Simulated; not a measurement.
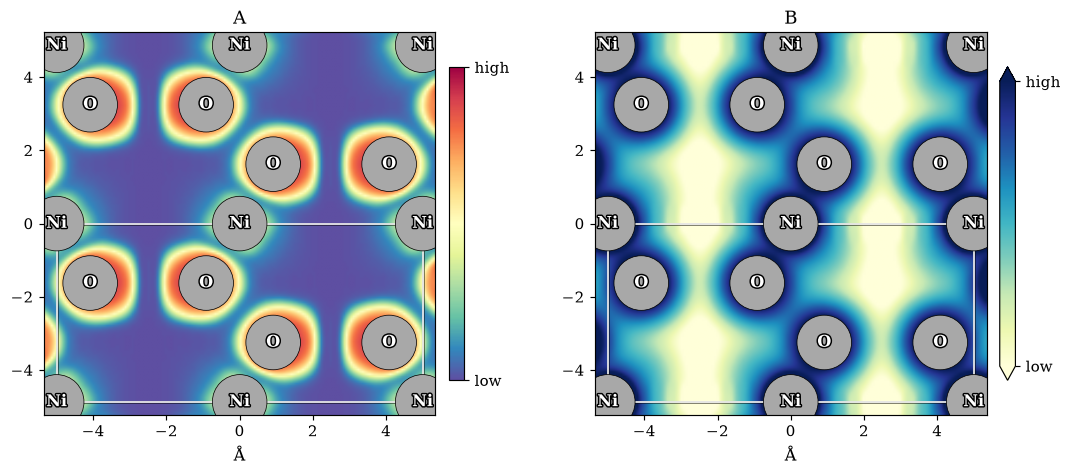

NiO2: 2 fields on the (110) plane of the conventional cell, with unlabelled colour scales. Grey discs cover the atomic cores.

Space group P6₃/mmc; a cell that goes back to a database of computed crystals (as listed there, or changed since), not necessarily the ambient phase; computed pressure about −2 GPa in this cell; computed without spin polarisation.

Level of theory: DFT r2SCAN, scalar-relativistic, plane waves, PAW.

> Match the panels to the quantities (electron localisation function and valence pseudo-density).

Panel A: electron localisation function. Panel B: valence pseudo-density. From the grid: Ni–O (1.86 Å): ρ at the midpoint is about 0.84 e/Å³; the ELF peaks at about 0.85 in the valence shell of O, 0.7 Å from its nucleus, and is about 0.30 at the midpoint.

Timing: the r2SCAN single point behind this (6 atoms in its input) took 51 s (wall time) on one thread of Intel Xeon at 2.5 GHz (Skylake/Cascade Lake), with a peak memory of 0.61 GiB. The host was shared, and the program was a development build.
